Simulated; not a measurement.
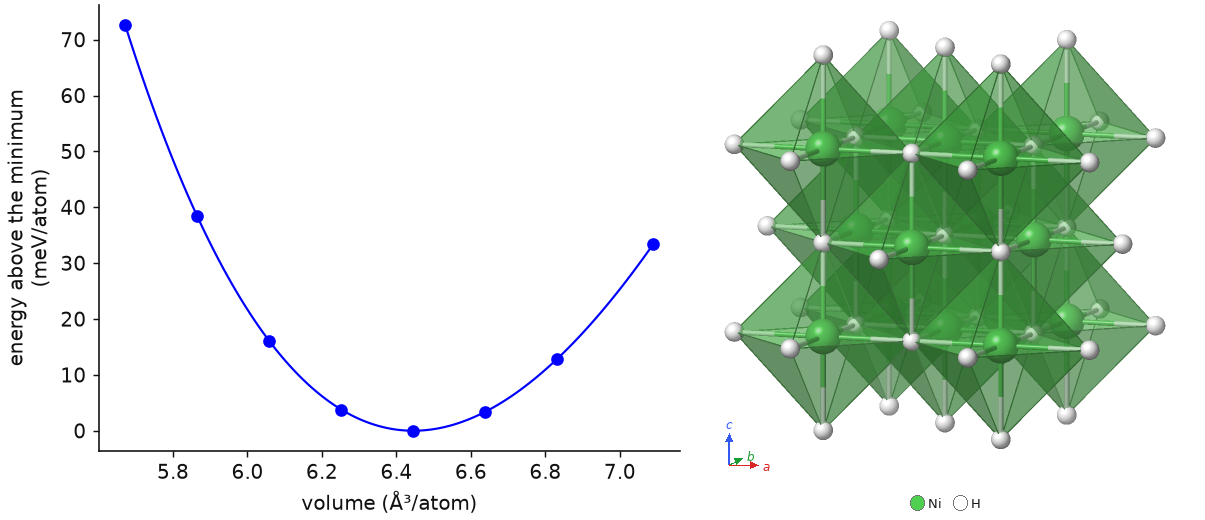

The figure shows the energy above the minimum against volume for NiH, space group Fm-3m (No. 225). The conventional cell is drawn beside the plot.

Structure:
```yaml
crystal:
  lattice:
    - [0.00000, 1.86099, 1.86099]
    - [1.86099, 0.00000, 1.86099]
    - [1.86099, 1.86099, 0.00000]
  atoms:
    - { symbol: Ni, position: [0.00000, 0.00000, 0.00000] }
    - { symbol: H, position: [0.50000, 0.50000, 0.50000] }
```

Calculation: third-order Birch-Murnaghan fit to density functional energies at scaled volumes of the given relaxed cell, shape and atoms relaxed at each volume (as far as symmetry leaves them free); energies count from the fitted minimum; plane waves with PAW datasets, Γ-centred k mesh. Level: PBE, no spin polarisation.

wave cutoff 420 eV; k mesh 20×20×20; occupations Gaussian; smearing width 0.1 eV.

From this curve and the settings, what does the calculation give for the pressure at the same points?

The pressure falls from 33.86 GPa at volume 5.672 Å³/atom to −15.15 GPa at 7.090 Å³/atom, and changes sign near 6.45 Å³/atom.

| volume (Å³/atom) | pressure (GPa) |
| --- | --- |
| 5.672 | 33.86 |
| 5.865 | 23.17 |
| 6.058 | 14.15 |
| 6.252 | 6.51 |
| 6.445 | 0.05 |
| 6.639 | −5.43 |
| 6.832 | −10.06 |
| 7.090 | −15.15 |

Limits of the calculation: no spin polarisation, a magnetic state may lie lower.

Wall time of the runs with 2 atoms in the input, where recorded: PBE single point (7 runs), 2.7 to 3.8 s each; PBE cell relaxation, 7.1 s. They ran on one thread of Arm Neoverse V1. Launch command: `dft run input.yaml --threads 1 --pin off --max-ram 2560MiB --backend cpu --events-out ev --progress --plain --runs-dir out`. This isn't a like-for-like benchmark. The hosts were shared with other jobs. The program was a development build.
